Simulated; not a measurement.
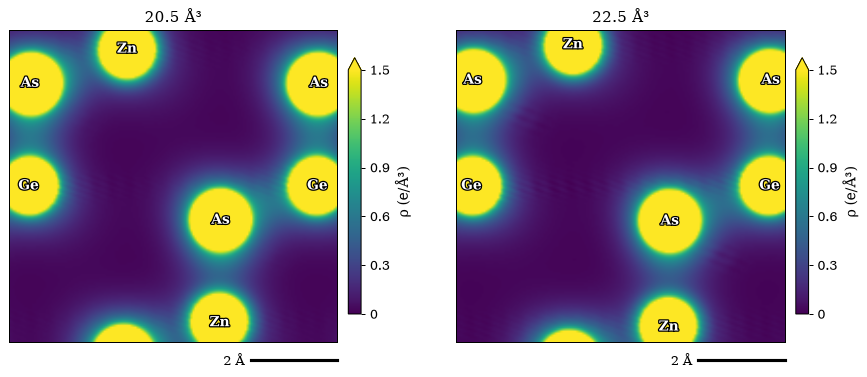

ZnGeAs$_{2}$. The valence pseudo-density of cells scaled evenly to different volumes (given per atom above each panel), on the (11̄0) plane of each (indices in the axes of the cell below), at one length scale and on one colour scale.

Level of theory: DFT r2SCAN, scalar-relativistic, plane waves, PAW.

The largest cell:

```cif
data_structure
_symmetry_space_group_name_H-M 'P 1'
_symmetry_Int_Tables_number 1
_cell_length_a 6.8879
_cell_length_b 6.8879
_cell_length_c 6.8879
_cell_angle_alpha 131.354
_cell_angle_beta 131.354
_cell_angle_gamma 71.250
_cell_volume 180.25
loop_
_atom_site_label
_atom_site_type_symbol
_atom_site_fract_x
_atom_site_fract_y
_atom_site_fract_z
_atom_site_occupancy
Zn1 Zn 0.00000 0.00000 0.00000 1
Zn2 Zn 0.75000 0.25000 0.50000 1
Ge1 Ge 0.50000 0.50000 0.00000 1
Ge2 Ge 0.25000 0.75000 0.50000 1
As1 As 0.37500 0.37601 0.50101 1
As2 As 0.62399 0.12500 0.99899 1
As3 As 0.87500 0.87399 0.49899 1
As4 As 0.12601 0.62500 0.00101 1
```

| volume (Å³/atom) | Zn–As contact in the plane (Å) | ρ at its midpoint (e/Å³) | pressure (GPa) | gap on the mesh (eV) | 
| --- | --- | --- | --- | --- |
| 20.50 | 2.368 | 0.525 | 8.2 | 1.13 | 
| 21.18 | 2.396 | ? | ? | ? | 
| 22.53 | 2.449 | 0.463 | 0.0 | 0.60 | 

Question: Estimate the missing row, and compare with the calculation.

Answer: Over the known rows ln ρ falls by 1.55 per Å of Zn–As distance (the line through the two), which gives 0.503 e/Å³ at 2.396 Å; the calculation gives 0.503 e/Å³. For the pressure, a straight line in volume between the neighbouring rows gives 5.5 GPa; the calculation gives 5.0, lower because pressure rises ever faster on compression. For the gap on the mesh, a straight line in volume between the neighbouring rows gives 0.95 eV; the calculation gives 1.02.

Wall times with 8 atoms in the input: r2SCAN fixed-volume relaxation (2 runs), 91 to 96 s each; r2SCAN single point, 3.1 min. They ran on 2 threads of Intel Xeon 6975P-C (Granite Rapids). Launch command: `dft run input.yaml --threads 2 --pin off --max-ram 5120MiB --backend cpu --events-out ev --progress --plain --runs-dir out`. The times give a sense of scale, and aren't a controlled comparison. The hosts were shared with other jobs. The program was a development build.
